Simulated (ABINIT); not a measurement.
## Phonon bands calculation of HgTe (part 1 of 4)

HgTe (2 atoms in the cell), computed with Kohn-Sham DFT of a periodic cell, PBE, PseudoDojo NC SR PBE v0.4.1 standard, no spin polarisation (ABINIT 10.8.3).

The structure derives from an entry of the Crystallography Open Database.

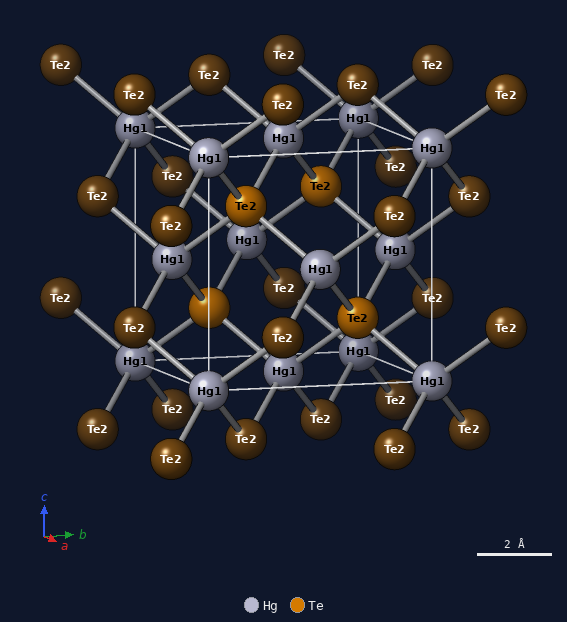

Fig. 1: The input geometry (ball-and-stick view of the cell 4 times as large as that of the calculation, set on its symmetry axes, seen slightly off an axis; neighbours outside the cell are drawn fainter; atoms are numbered from 1 in the order of the input). An atom can appear more than once, as a periodic image.

### Summary

```csv
quantity,value
outcome,converged
space group (tolerance 0.01 Å),F-43m (216)
electrons treated,36
free energy,−7387.5511 eV
Fermi energy,5.328 eV
pressure,4.48 GPa
largest force (length of the vector),under 0.001 eV/Å
hardware,"4 threads of Intel Xeon (Sapphire Rapids), 32 GiB of memory available, shared host"
wall time,34 min (CPU time 2.3 h)
peak memory,1.9 GiB
```

### Notes

Further notes kept with the run: chneut/=0 not allowed with q/=0 => chneut reset to 0 locally; asr/=0 not allowed with q/=0 => asr reset to 0 locally. Points of doubt noted for this run: k mesh coarse for metal response. Spin–orbit coupling is left out, which matters for Hg.

### The input
```
ndtset 4

pp_dirpath "./"
pseudos "Hg.upf, Te.upf"

acell 4.5459894962 4.5459894962 4.5459894962 Angstrom
rprim
     0.0000000000     0.7071067812     0.7071067812
     0.7071067812     0.0000000000     0.7071067812
     0.7071067812     0.7071067812     0.0000000000
ntypat 2
znucl 80 52
natom 2
typat 1 2
xred
            0.0            0.0            0.0
            3/4            3/4            3/4

ecut 35.0

ngkpt 4 4 4
nshiftk 4
shiftk
     0.5000000000     0.5000000000     0.5000000000
     0.5000000000     0.0000000000     0.0000000000
     0.0000000000     0.5000000000     0.0000000000
     0.0000000000     0.0000000000     0.5000000000

ixc 11

nband 26
occopt 3
tsmear 0.00183747

nstep 80

prteig 0
prtebands 0
prtwf 0
prtden 0
prtpot 0

kptopt1 1
tolvrs1 1.0e-15
prtwf1 1
tolwfr1 1.0e-14
nbdbuf1 4
nline1 6

rfphon2 1
rfatpol2 1 2
rfdir2 1 1 1
getwfk2 1
kptopt2 2
nqpt2 1
qpt2 0.0 0.0 0.0
tolvrs2 1.0e-9

rfphon3 1
rfatpol3 1 2
rfdir3 1 1 1
getwfk3 1
kptopt3 3
nqpt3 1
qpt3 1/2 0.0 0.0
tolvrs3 1.0e-9

rfphon4 1
rfatpol4 1 2
rfdir4 1 1 1
getwfk4 1
kptopt4 3
nqpt4 1
qpt4 1/2 1/2 0.0
tolvrs4 1.0e-9
```

### File mrgddb.in
```
merged_DDB
HgTe
4
runo_DS1_DDB
runo_DS2_DDB
runo_DS3_DDB
runo_DS4_DDB
```

### File anaddb.abi
```
ddb_filepath "merged_DDB"
output_file "anaddb.abo"
outdata_prefix "ana"
asr 2
chneut 0
dipdip 0
dieflag 0
enunit 0
ifcflag 1
brav 1
ngqpt 2 2 2
nqshft 1
q1shft 0.0 0.0 0.0
nqpath 10
ndivsm 6
qpath
     0.0000000000     0.0000000000     0.0000000000
     0.5000000000     0.0000000000     0.5000000000
     0.5000000000     0.2500000000     0.7500000000
     0.3750000000     0.3750000000     0.7500000000
     0.0000000000     0.0000000000     0.0000000000
     0.5000000000     0.5000000000     0.5000000000
     0.6250000000     0.2500000000     0.6250000000
     0.5000000000     0.2500000000     0.7500000000
     0.5000000000     0.5000000000     0.5000000000
     0.3750000000     0.3750000000     0.7500000000
prtdos 2
ng2qpt 20 20 20
dosdeltae 2.0e-5
```

Launch command:
```bash
mpirun --bind-to none -np 4 abinit run.abi > log 2>&1
mrgddb < mrgddb.in > mrgddb.log 2>&1
anaddb anaddb.abi > anaddb.log 2>&1
```

### The program's output
```
.Version 10.8.3 of ABINIT
 DATASET    1 : space group F-4 3 m (#216); Bravais cF (face-center cubic)
================================================================================
 Values of the parameters that define the memory need for DATASET  1.
     intxc =       0    ionmov =       0      iscf =       7    lmnmax =       7
     lnmax =       7     mgfft =      48  mpssoang =       4    mqgrid =    3001
     natom =       2  nloc_mem =       1    nspden =       1   nspinor =       1
    nsppol =       1      nsym =      24    n1xccc =    2501    ntypat =       2
    occopt =       3   xclevel =       2
       mpw =        4456          nfft =      110592          nkpt =          10
================================================================================
================================================================================

 DATASET    2 : space group F-4 3 m (#216); Bravais cF (face-center cubic)
================================================================================
 Values of the parameters that define the memory need for DATASET  2 (RF).
     intxc =       0      iscf =       7    lmnmax =       7     lnmax =       7
     mgfft =      48  mpssoang =       4    mqgrid =    3001     natom =       2
  nloc_mem =       1    nspden =       1   nspinor =       1    nsppol =       1
      nsym =      24    n1xccc =    2501    ntypat =       2    occopt =       3
   xclevel =       2
      nfft =      110592          nkpt =         128
================================================================================
================================================================================

 DATASET    3 : space group F-4 3 m (#216); Bravais cF (face-center cubic)
================================================================================
 Values of the parameters that define the memory need for DATASET  3 (RF).
     intxc =       0      iscf =       7    lmnmax =       7     lnmax =       7
     mgfft =      48  mpssoang =       4    mqgrid =    3001     natom =       2
  nloc_mem =       1    nspden =       1   nspinor =       1    nsppol =       1
      nsym =      24    n1xccc =    2501    ntypat =       2    occopt =       3
   xclevel =       2
      nfft =      110592          nkpt =         256
================================================================================
================================================================================

 DATASET    4 : space group F-4 3 m (#216); Bravais cF (face-center cubic)
================================================================================
 Values of the parameters that define the memory need for DATASET  4 (RF).
     intxc =       0      iscf =       7    lmnmax =       7     lnmax =       7
     mgfft =      48  mpssoang =       4    mqgrid =    3001     natom =       2
  nloc_mem =       1    nspden =       1   nspinor =       1    nsppol =       1
      nsym =      24    n1xccc =    2501    ntypat =       2    occopt =       3
   xclevel =       2
      nfft =      110592          nkpt =         256
================================================================================
================================================================================

--------------------------------------------------------------------------------
------------- Echo of variables that govern the present computation ------------
--------------------------------------------------------------------------------
 -outvars: echo values of preprocessed input variables --------
            acell      8.5906751191E+00  8.5906751191E+00  8.5906751191E+00 Bohr
              amu      2.00590000E+02  1.27600000E+02
             ecut      3.50000000E+01 Hartree
           getwfk1          0
           getwfk2          1
           getwfk3          1
           getwfk4          1
              ixc          11
           jdtset        1    2    3    4
                       outvar_i_n : Printing only first  50 k-points.
           kptopt1          1
           kptopt2          2
           kptopt3          3
           kptopt4          3
         kptrlatt        4   -4    4     -4    4    4     -4   -4    4
          kptrlen      4.85961971E+01
            natom           2
            nband1         26
            nband2         26
            nband3         26
            nband4         26
           nbdbuf1          4
           nbdbuf2          2
           nbdbuf3          2
           nbdbuf4          2
           ndtset           4
            ngfft          48      48      48
             nkpt1         10
             nkpt2        128
             nkpt3        256
             nkpt4        256
            nline1          6
            nline2          4
            nline3          4
            nline4          4
             nqpt1          0
             nqpt2          1
             nqpt3          1
             nqpt4          1
            nstep          80
             nsym          24
           ntypat           2
                       prtocc : prtvol=0, do not print more k-points.
                       prtocc : prtvol=0, do not print more k-points.
                       prtocc : prtvol=0, do not print more k-points.
           occopt           3
        optdriver1          0
        optdriver2          1
        optdriver3          1
        optdriver4          1
           prtden           0
        prtebands           0
           prteig           0
            prtwf1          1
            prtwf2          0
            prtwf3          0
            prtwf4          0
              qpt1     0.00000000E+00  0.00000000E+00  0.00000000E+00
              qpt2     0.00000000E+00  0.00000000E+00  0.00000000E+00
              qpt3     5.00000000E-01  0.00000000E+00  0.00000000E+00
              qpt4     5.00000000E-01  5.00000000E-01  0.00000000E+00
           rfphon1          0
           rfphon2          1
           rfphon3          1
           rfphon4          1
            rprim      0.0000000000E+00  7.0710678120E-01  7.0710678120E-01
                       7.0710678120E-01  0.0000000000E+00  7.0710678120E-01
                       7.0710678120E-01  7.0710678120E-01  0.0000000000E+00
           shiftk      5.00000000E-01  5.00000000E-01  5.00000000E-01
          spgroup         216
           tolvrs1     1.00000000E-15
           tolvrs2     1.00000000E-09
           tolvrs3     1.00000000E-09
           tolvrs4     1.00000000E-09
           tolwfr1     1.00000000E-14
           tolwfr2     0.00000000E+00
           tolwfr3     0.00000000E+00
           tolwfr4     0.00000000E+00
           tsmear      1.83747000E-03 Hartree
            typat      1  2
                       outvars : Printing only first  50 k-points.
           xangst      0.0000000000E+00  0.0000000000E+00  0.0000000000E+00
                       4.8217500000E+00  4.8217500000E+00  4.8217500000E+00
            xcart      0.0000000000E+00  0.0000000000E+00  0.0000000000E+00
                       9.1117869477E+00  9.1117869477E+00  9.1117869477E+00
             xred      0.0000000000E+00  0.0000000000E+00  0.0000000000E+00
                       7.5000000000E-01  7.5000000000E-01  7.5000000000E-01
            znucl       80.00000   52.00000

================================================================================

 chkinp: Checking input parameters for consistency, jdtset=   1.

 chkinp: Checking input parameters for consistency, jdtset=   2.

 chkinp: Checking input parameters for consistency, jdtset=   3.

 chkinp: Checking input parameters for consistency, jdtset=   4.

================================================================================
== DATASET  1 ==================================================================

--- !DatasetInfo
iteration_state: {dtset: 1, }
dimensions: {natom: 2, nkpt: 10, mband: 26, nsppol: 1, nspinor: 1, nspden: 1, mpw: 4456, }
cutoff_energies: {ecut:  35.0, pawecutdg:  -1.0, }
electrons: {nelect:   3.60000000E+01, charge:   0.00000000E+00, occopt:   3.00000000E+00, tsmear:   1.83747000E-03, }
meta: {optdriver: 0, ionmov: 0, optcell: 0, iscf: 7, paral_kgb: 0, }
...

 Exchange-correlation functional for the present dataset will be:
  GGA: Perdew-Burke-Ernzerhof functional - ixc=11
  J.P.Perdew, K.Burke, M.Ernzerhof, PRL 77, 3865 (1996)

 Real(R)+Recip(G) space primitive vectors, cartesian coordinates (Bohr,Bohr^-1):
 R(1)=  0.0000000  6.0745246  6.0745246  G(1)= -0.0823110  0.0823110  0.0823110
 R(2)=  6.0745246  0.0000000  6.0745246  G(2)=  0.0823110 -0.0823110  0.0823110
 R(3)=  6.0745246  6.0745246  0.0000000  G(3)=  0.0823110  0.0823110 -0.0823110
 Unit cell volume ucvol=  4.4829809E+02 bohr^3
 Angles (23,13,12)=  6.00000000E+01  6.00000000E+01  6.00000000E+01 degrees

 getcut: wavevector=  0.0000  0.0000  0.0000  ngfft=  48  48  48
         ecut(hartree)=     35.000   => boxcut(ratio)=   2.09804

--- Pseudopotential description ------------------------------------------------
- pspini: atom type   1  psp file is ./Hg.upf
  80.00000  20.00000  171031                  znucl, zion, pspdat
12 -101130 3 -1 1262                          pspcod,pspxc,lmax,lloc,mmax
     nproj     2     2     2     1

- pspini: atom type   2  psp file is ./Te.upf
  52.00000  16.00000  171031                  znucl, zion, pspdat
12 -101130 2 -1 1294                          pspcod,pspxc,lmax,lloc,mmax
     nproj     2     2     2     0

   2.41922595E+03                                ecore*ucvol(ha*bohr**3)
--------------------------------------------------------------------------------

================================================================================

--- !BeginCycle
iteration_state: {dtset: 1, }
solver: {iscf: 7, nstep: 80, nline: 6, wfoptalg: 0, }
tolerances: {tolwfr: 1.00E-14, tolvrs: 1.00E-15, }
...

     iter   Etot(hartree)      deltaE(h)  residm     vres2
 ETOT  1  -271.43118178842    -2.714E+02 4.937E-02 1.281E+02
 ETOT  2  -271.48181876419    -5.064E-02 3.601E-07 3.377E+01
 ETOT  3  -271.48740374783    -5.585E-03 1.072E-04 7.805E-01
 ETOT  4  -271.48749394857    -9.020E-05 1.721E-06 5.626E-02
 ETOT  5  -271.48749554751    -1.599E-06 1.681E-07 3.768E-03
 ETOT  6  -271.48749578602    -2.385E-07 1.063E-08 2.710E-05
 ETOT  7  -271.48749578697    -9.495E-10 9.826E-11 7.291E-07
 ETOT  8  -271.48749578701    -3.939E-11 1.059E-12 1.098E-07
 ETOT  9  -271.48749578701     5.912E-12 1.942E-13 1.908E-08
 ETOT 10  -271.48749578702    -1.290E-11 7.863E-14 4.102E-10
 ETOT 11  -271.48749578702     4.547E-13 9.728E-15 2.607E-12
 ETOT 12  -271.48749578702     2.046E-12 9.772E-15 1.428E-13
 ETOT 13  -271.48749578701     7.901E-12 9.794E-15 5.011E-15
 ETOT 14  -271.48749578701    -3.297E-12 9.797E-15 6.201E-17

 At SCF step   14  max residual=  9.80E-15 < tolwfr=  1.00E-14 AND vres2   =  6.20E-17 < tolvrs=  1.00E-15 =>converged.

 Cartesian components of stress tensor (hartree/bohr^3)
  sigma(1 1)= -1.52436198E-04  sigma(3 2)=  0.00000000E+00
  sigma(2 2)= -1.52436198E-04  sigma(3 1)=  0.00000000E+00
  sigma(3 3)= -1.52436198E-04  sigma(2 1)=  0.00000000E+00

--- !ResultsGS
iteration_state: {dtset: 1, }
comment   : Summary of ground state results
lattice_vectors:
- [  0.0000000,   6.0745246,   6.0745246, ]
- [  6.0745246,   0.0000000,   6.0745246, ]
- [  6.0745246,   6.0745246,   0.0000000, ]
lattice_lengths: [   8.59068,    8.59068,    8.59068, ]
lattice_angles: [ 60.000,  60.000,  60.000, ] # degrees, (23, 13, 12)
lattice_volume:   4.4829809E+02
convergence: {deltae: -3.297E-12, res2:  6.201E-17, residm:  9.797E-15, diffor: null, }
etotal    :  -2.71487496E+02
entropy   :   0.00000000E+00
fermie    :   1.95812184E-01
cartesian_stress_tensor: # hartree/bohr^3
- [ -1.52436198E-04,   0.00000000E+00,   0.00000000E+00, ]
- [  0.00000000E+00,  -1.52436198E-04,   0.00000000E+00, ]
- [  0.00000000E+00,   0.00000000E+00,  -1.52436198E-04, ]
pressure_GPa:   4.4848E+00
xred      :
- [  0.0000E+00,   0.0000E+00,   0.0000E+00, Hg]
- [  7.5000E-01,   7.5000E-01,   7.5000E-01, Te]
cartesian_forces: # hartree/bohr
- [ -1.09951358E-29,  -1.09951358E-29,   3.33317109E-29, ]
- [  1.09951358E-29,   1.09951358E-29,  -3.33317109E-29, ]
force_length_stats: {min:   3.67802797E-29, max:   3.67802797E-29, mean:   3.67802797E-29, }
...

 Integrated electronic density in atomic spheres:
 ------------------------------------------------
 Atom  Sphere_radius  Integrated_density
    1        2.00000         16.50799324
    2        2.00000         11.93807594
================================================================================

 ----iterations are completed or convergence reached----

 Mean square residual over all n,k,spin=   26.692E-16; max=  97.967E-16
 reduced coordinates (array xred) for    2 atoms
       0.000000000000      0.000000000000      0.000000000000
       0.750000000000      0.750000000000      0.750000000000
 rms dE/dt=  1.9040E-28; max dE/dt=  2.6926E-28; dE/dt below (all hartree)
    1      -0.000000000000     -0.000000000000      0.000000000000
    2       0.000000000000      0.000000000000      0.000000000000

 cartesian coordinates (angstrom) at end:
    1      0.00000000000000     0.00000000000000     0.00000000000000
    2      4.82175000004049     4.82175000004049     4.82175000004049

 cartesian forces (hartree/bohr) at end:
    1     -0.00000000000000    -0.00000000000000     0.00000000000000
    2      0.00000000000000     0.00000000000000    -0.00000000000000
 frms,max,avg= 2.1235104E-29 3.3331711E-29   0.000E+00  0.000E+00  0.000E+00 h/b
```
